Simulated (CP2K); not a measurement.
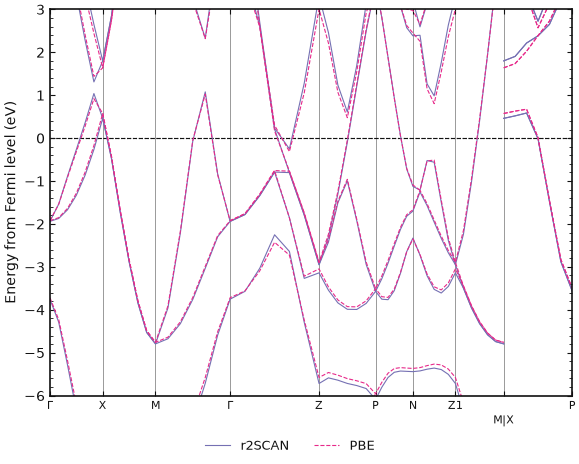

Band structures of Sn, space group I4_1/amd (No. 141), 2 atoms in the primitive cell (a = 5.880 Å, c = 3.199 Å (tetragonal axes)), by two methods on the same cell. Each is counted from its own Fermi level.

Q: How do the methods compare?

A: Both give a metal. Levels within 1 eV of the Fermi level differ by 0.06 eV on average and by 0.18 eV at most (between N and Z1).

Settings. r2SCAN: POTENTIAL_UZH Sn GTH-SCAN-q4; TZVP-MOLOPT-SCAN-GTH basis, no spin polarisation, no spin-orbit coupling, 9×9×9 k mesh, Fermi-Dirac smearing of 0.05 eV (CP2K). PBE: POTENTIAL_UZH Sn GTH-PBE-q4; TZVP-MOLOPT-PBE-GTH basis, no spin polarisation, no spin-orbit coupling, 9×9×9 k mesh, Fermi-Dirac smearing of 0.1 eV (CP2K).

In reduced coordinates of the cell that was run, X is (0, 0, 0.5), M is (−0.5, 0.5, 0.5), Z is (0.324, 0.324, −0.324), P is (0.25, 0.25, 0.25), N is (0, 0.5, 0) and Z1 is (−0.324, 0.676, 0.324). The basis of atomic orbitals isn't converged, which shifts gaps and empty levels. Spin-orbit coupling is left out, which matters for Sn.

Wall times with 2 atoms in the input: PBE band structure, 15 s; r2SCAN band structure, 25 s. They ran on 2 threads of Arm Neoverse V2. Launch command: `OMP_NUM_THREADS=2 cp2k.psmp -i sn_bands.inp -o sn_bands.out`. The times give a sense of scale, and aren't a controlled comparison. The hosts were shared, so the times are rough.
